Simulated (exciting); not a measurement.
## Energy of Tl along an even scaling of the cell

System: Tl (P6₃/mmc, 2 atoms in the cell).
Method: Kohn-Sham DFT of a periodic cell, PBEsol, all-electron LAPW+lo, shipped species files, no spin polarisation (exciting sodium).

The 7 runs differ only in the geometry, by an even scaling of the cell at fixed fractional positions. The structure derives from an entry of the Crystallography Open Database.

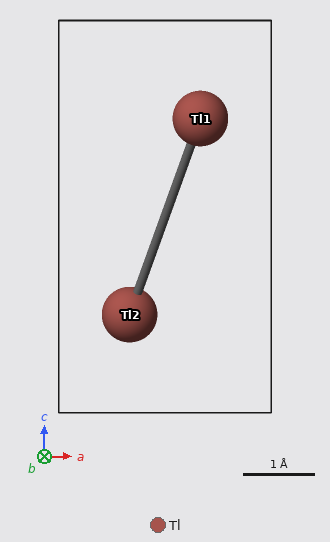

Figure 1. The structure of run 4 (ball-and-stick view of the cell of the calculation, along the b axis; atoms are numbered from 1 in the order of the input).

**Input of run 4**
```
<input>
  <title>Tl</title>
  <structure speciespath="./" tshift="false">
    <crystal scale="1">
      <basevect>6.530893486707 0.000000000000 0.000000000000</basevect>
      <basevect>-3.265446743353 5.655919668938 0.000000000000</basevect>
      <basevect>0.000000000000 0.000000000000 10.440736838557</basevect>
    </crystal>
    <species speciesfile="Tl.xml" rmt="2.3">
      <atom coord="0.666666666700 0.333333333300 0.750000000000"/>
      <atom coord="0.333333333300 0.666666666700 0.250000000000"/>
    </species>
  </structure>
  <groundstate do="fromscratch" ngridk="9 9 5" rgkmax="9" gmaxvr="14" lmaxapw="10" lmaxmat="10" lmaxvr="8" xctype="GGA_PBE_SOL" stype="Fermi Dirac" swidth="0.00183747" nempty="10" ValenceRelativity="iora*" epsengy="1e-05" epspot="1e-05" maxscl="60" tforce="true" outputlevel="normal"/>
</input>
```

Command:
```bash
OMP_NUM_THREADS=1 exciting_smp
```

Run 6 has the same physical settings and fractional positions; its lattice vectors (Å) are:
```
   3.501479    0.000000    0.000000
  -1.750739    3.032370    0.000000
   0.000000    0.000000    5.597706
```

**Results, with one run withheld**

| run | volume per atom (Å³) | free energy per atom, from the lowest run given (meV) |
| --- | --- | --- |
| 1 | 26.860 | 16.67 |
| 2 | 27.432 | 7.18 |
| 3 | 28.003 | 2.31 |
| 4 | 28.575 | 0.00 |
| 5 | 29.146 | 0.32 |
| 6 | 29.718 | ? |
| 7 | 30.289 | 7.92 |

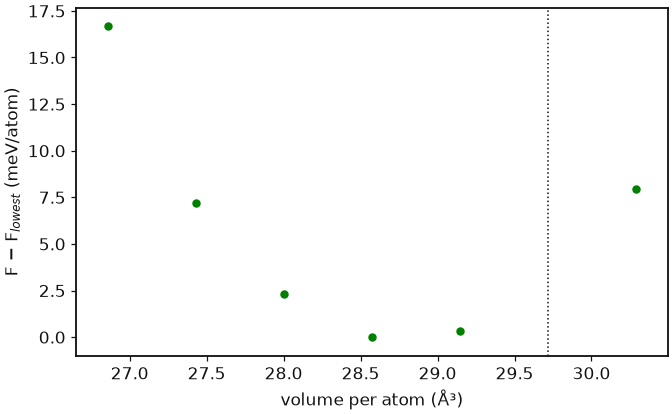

Figure 2. Free energy per atom of the runs given; the dotted line marks run 6.

Estimate the energy of run 6 from the others.

A cubic polynomial in V^(−2/3) (the Birch–Murnaghan form), fitted to the 6 runs given, misses them by at most 0.26 meV per atom. With x = V^(−2/3) − 0.10756 Å⁻², it reads F = 0.43667 + 1272.1 x + 6.7331e+05 x² + 1.1609e+07 x³ (meV per atom). At run 6 it gives 3.24 meV per atom, and the run itself gives 3.13. The fit has its minimum at 28.736 Å³ per atom, where V d²F/dV² gives 36 GPa. Cell shape and fractional positions are held, so this is the stiffness under even scaling; the relaxed bulk modulus wasn't computed.

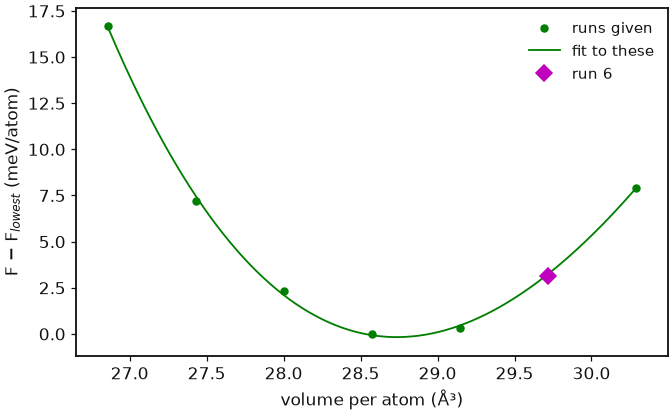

Figure 3. The fit and the withheld run.

**Some lines of the output (run 6)**
```
[...]
 DOS at Fermi energy (states/Ha/cell)       :        50.82780199
 Absolute change in total energy   (target) :  0.169440E-04  ( 0.100000E-04)
 Total energy                               :    -40566.15500437
 Fermi energy                               :         0.23566884
 DOS at Fermi energy (states/Ha/cell)       :        50.82774393
 Absolute change in total energy   (target) :  0.678985E-04  ( 0.100000E-04)
 Total energy                               :    -40566.15501014
 DOS at Fermi energy (states/Ha/cell)       :        50.82776349
 Absolute change in total energy   (target) :  0.577267E-05  ( 0.100000E-04)
 Total energy                               :    -40566.15501214
 DOS at Fermi energy (states/Ha/cell)       :        50.82776455
 Absolute change in total energy   (target) :  0.199880E-05  ( 0.100000E-04)
 Total energy                               :    -40566.15500911
 DOS at Fermi energy (states/Ha/cell)       :        50.82776414
```

Notes: Spin–orbit coupling is left out, which matters for Tl.

Wall-clock times with 2 atoms in the input: PBEsol single point, 3 min; PBEsol equation of state (6 runs), 2.6 to 3.4 min each. They ran on one thread of AMD EPYC 7R43 (Zen 3). The times give a sense of scale, and aren't a controlled comparison. The hosts were shared with other jobs, which can slow a run.
